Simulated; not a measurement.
System: VBiO4, space group I4_1/a, 12 atoms in the primitive cell.

```cif
data_structure
_symmetry_space_group_name_H-M 'P 1'
_symmetry_Int_Tables_number 1
_cell_length_a 6.8346
_cell_length_b 6.8346
_cell_length_c 6.8346
_cell_angle_alpha 135.986
_cell_angle_beta 135.986
_cell_angle_gamma 64.001
_cell_volume 152.07
loop_
_atom_site_label
_atom_site_type_symbol
_atom_site_fract_x
_atom_site_fract_y
_atom_site_fract_z
_atom_site_occupancy
Bi1 Bi 0.75000 0.25000 0.50000 1
Bi2 Bi 0.00000 0.00000 0.00000 1
V1 V 0.25000 0.75000 0.50000 1
V2 V 0.50000 0.50000 0.00000 1
O1 O 0.43810 0.32910 0.60895 1
O2 O 0.57915 0.68810 0.60899 1
O3 O 0.72016 0.82915 0.39105 1
O4 O 0.07910 0.97016 0.39101 1
O5 O 0.67090 0.27984 0.10899 1
O6 O 0.02984 0.42085 0.10895 1
O7 O 0.31190 0.92090 0.89105 1
O8 O 0.17085 0.56190 0.89101 1
```

Computed with an electronic-structure code: PBEsol, built-in PAW, collinear spin, ferromagnetic start that ends with little or no moment, no spin-orbit coupling, 7×7×7 k mesh, 420 eV cutoff.

Predict the main features of the band structure and density of states. The path is Γ–X–Y–Σ–Γ–Z–Σ1–N–P–Y1–Z|X–P.

A semiconductor. The gap along this path is 2.07 eV and indirect, from the valence-band top between Γ and X to the conduction-band bottom between Σ and Γ; the smallest direct gap is 2.16 eV, between Σ and Γ. At N the lowest conduction band lies only 0.01 eV higher. The top valence band spans 0.8 eV and the lowest conduction band 0.8 eV. The direct gaps are 2.25 eV at N, 2.87 eV at Y and 3.03 eV at P. Within the window shown, the tallest peak of the filled states lies 3.2 eV under the valence-band top, at about 15 states per eV and cell.

Spin-orbit coupling is left out, which matters for Bi. The PAW data sets were made with another functional. Most measured crystals of this composition in the Crystallography Open Database have another space group (No. 15). In reduced coordinates of the cell that was run, X is (0, 0, 0.5), Y is (−0.098, 0.098, 0.5), Σ is (−0.299, 0.299, 0.299), Z is (0.5, 0.5, −0.5), Σ1 is (0.299, 0.701, −0.299), N is (0, 0.5, 0), P is (0.25, 0.25, 0.25) and Y1 is (0.5, 0.5, −0.098).

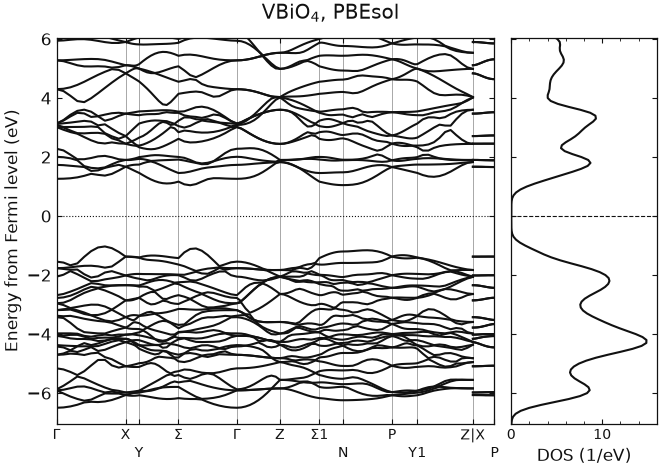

Band structure and density of states. Energies are counted from the Fermi level. The DOS curve is built from the levels of the k mesh with Gaussians 0.55 eV wide, which also blur the band edges; ripples of that width can come from the mesh.

The PBEsol band structure behind this (12 atoms in its input) took 94 s (wall time) on 4 threads of Arm Neoverse V1. The command was `dft run input.yaml --threads 4 --pin off --max-ram 11264MiB --backend cpu --events-out ev --progress --plain --runs-dir out`. The host was shared, so the time is rough. The program was a development build.
